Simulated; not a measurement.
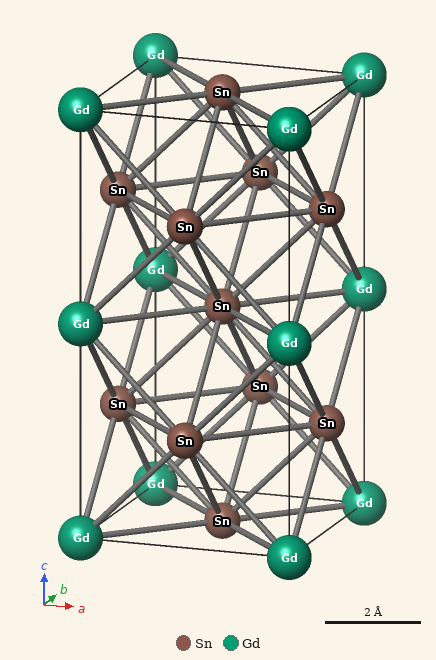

An orthographic ball-and-stick view of the structure, slightly off an axis. The parallelepiped is the simulation cell.

```
CELL_PARAMETERS angstrom
4.67296 0.00000 0.00000
0.00000 4.67296 0.00000
0.00000 0.00000 9.34593
ATOMIC_POSITIONS crystal
Sn 0.00000 0.50000 0.25000
Sn 0.00000 0.50000 0.75000
Sn 0.50000 0.00000 0.25000
Sn 0.50000 0.00000 0.75000
Sn 0.50000 0.50000 0.00000
Sn 0.50000 0.50000 0.50000
Gd 0.00000 0.00000 0.00000
Gd 0.00000 0.00000 0.50000
```

Method used: DFT, PAW plane waves, PBE. It ran with plane-wave cutoff 420 eV, the zone sampled with 5×5×3 points, Fermi-Dirac smearing of 0.1 eV, collinear spins.

How large are the site moments, and how do they order?

In the lowest state found: antiferromagnetic (within this cell). Site moments: 1 Gd +6.9 μB and 1 Gd −6.9 μB. The net spin moment of the whole cell is 0.0 μB.

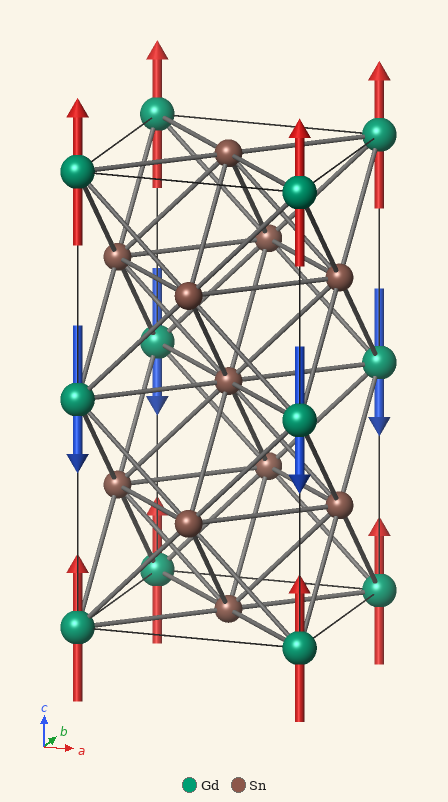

Arrows are the site magnetic moments above 0.25 μB; longer means larger, and red and blue are up and down (without spin-orbit coupling the axis itself is arbitrary).

Origin of the cell: a structure as deposited in the Crystallography Open Database, scaled to 100.2 % of the listed volume. The atoms were relaxed in a fixed cell with DFT, PAW plane waves, PBE.

The run behind this (8 atoms in its input) took 45 s on 2 threads of Arm Neoverse V1, with a peak memory of 0.74 GiB. Launch command: `dft run input.yaml --threads 2 --pin off --max-ram 4096MiB --backend cpu --events-out ev --progress --plain --runs-dir out`. The host was shared, so the time is rough. The program was a development build.
